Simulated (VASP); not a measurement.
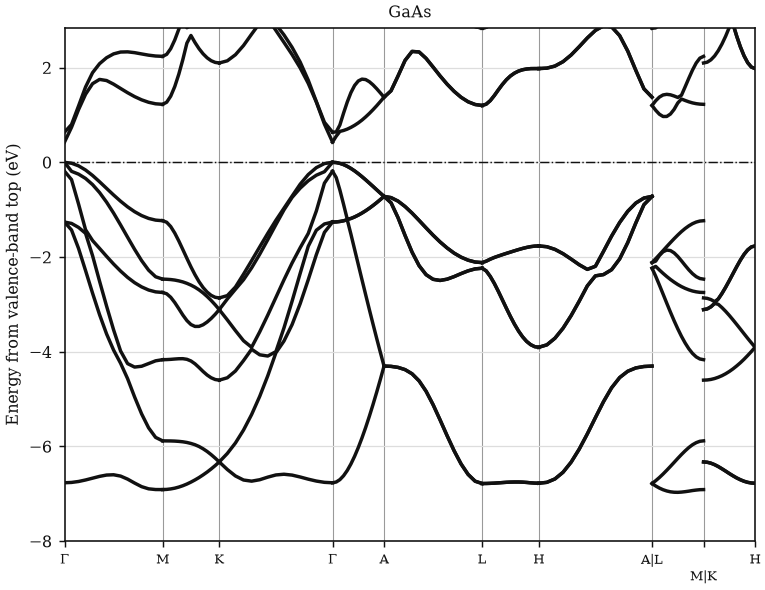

Band structure of wurtzite GaAs, space group P6_3mc, 4 atoms in the cell (a = 3.991 Å, c = 6.580 Å (hexagonal axes)). Method: PBEsol, VASP PAW PBE potentials, release 64 (Ga_d, As), no spin polarisation, no spin-orbit coupling, 12×12×6 k mesh, 520 eV cutoff, Gaussian smearing of 0.02 eV (VASP). Energies are counted from the top of the valence band.

The material is gapped. The gap along this path is 0.43 eV and direct: both edges lie at Γ. Two bands meet at the valence-band top at Γ: it is doubly degenerate (spin aside). The next level lies only 0.19 eV lower. The direct gaps are 4.96 eV at K, 3.75 eV at H and 0.43 eV at Γ.

The PAW data sets were made with another functional. Spin-orbit coupling is left out, which matters for As. LDA, GGA and most meta-GGA functionals understate gaps. The usual form of GaAs is zincblende. The cell was derived from a database entry in an earlier step, so it needn't be the measured one.

Cost: the PBEsol band structure behind this (4 atoms in its input) took 3.6 min on one MPI rank of Intel Xeon 6975P-C (Granite Rapids). Command: `mpirun -np 1 vasp_std > vasp.out`. The host was shared with other jobs, which can slow a run.
